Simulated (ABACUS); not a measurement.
System: rocksalt RbBr, space group Fm-3m, 2 atoms in the primitive cell.

```
Rb Br
1.0
     0.00000    3.42700    3.42700
     3.42700    0.00000    3.42700
     3.42700    3.42700    0.00000
Rb Br
1 1
Direct
  0.00000 0.00000 0.00000
  0.50000 0.50000 0.50000
```

Computed with ABACUS 3.10.1: r2SCAN, SG15 ONCV 1.2 PBE, no spin polarisation, no spin-orbit coupling, 939 eV cutoff, Fermi-Dirac smearing of 0.05 eV.

Predict the main features of the band structure. The path is Γ–X–W–K–Γ–L–U–W–L–K|U–X.

The material is gapped. The gap along this path is 4.84 eV and direct: both edges lie at Γ. Three bands meet at the valence-band top at Γ: it is triply degenerate (spin aside). The top valence band spans 0.4 eV and the lowest conduction band 2.7 eV. The direct gaps are 7.05 eV at K, 7.05 eV at U and 7.58 eV at L.

The density is read from an earlier self-consistent run, whose mesh may be coarse. The potentials were made for another functional. Spin-orbit coupling is left out, which matters for Br. LDA, GGA and most meta-GGA functionals understate gaps.

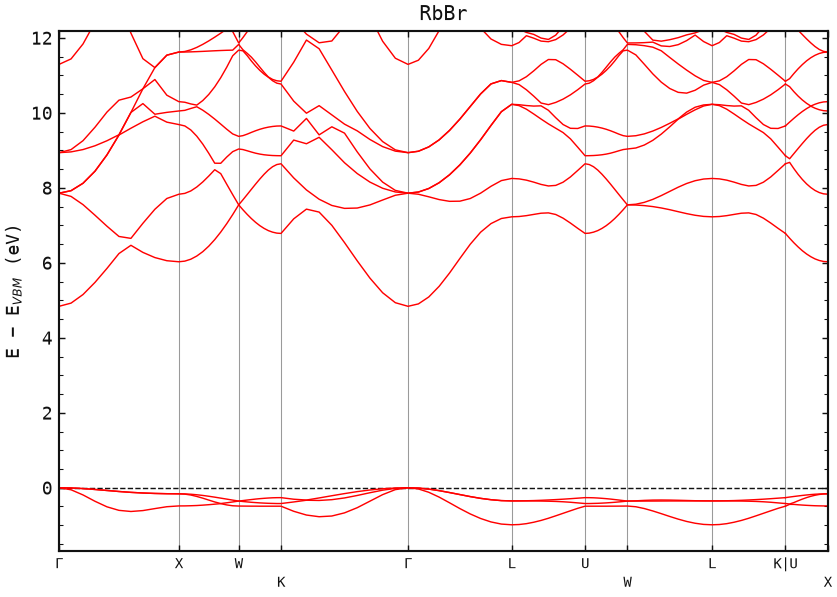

Band structure. Energies are counted from the top of the valence band.

A run of the ABACUS calculation behind this (2 atoms in its input, one SCF iteration) took 62 s of wall time on 4 MPI ranks of Intel Xeon 6975P-C (Granite Rapids). Command: `OMP_NUM_THREADS=1 mpirun -np 4 abacus > log`. The host was shared with other jobs.
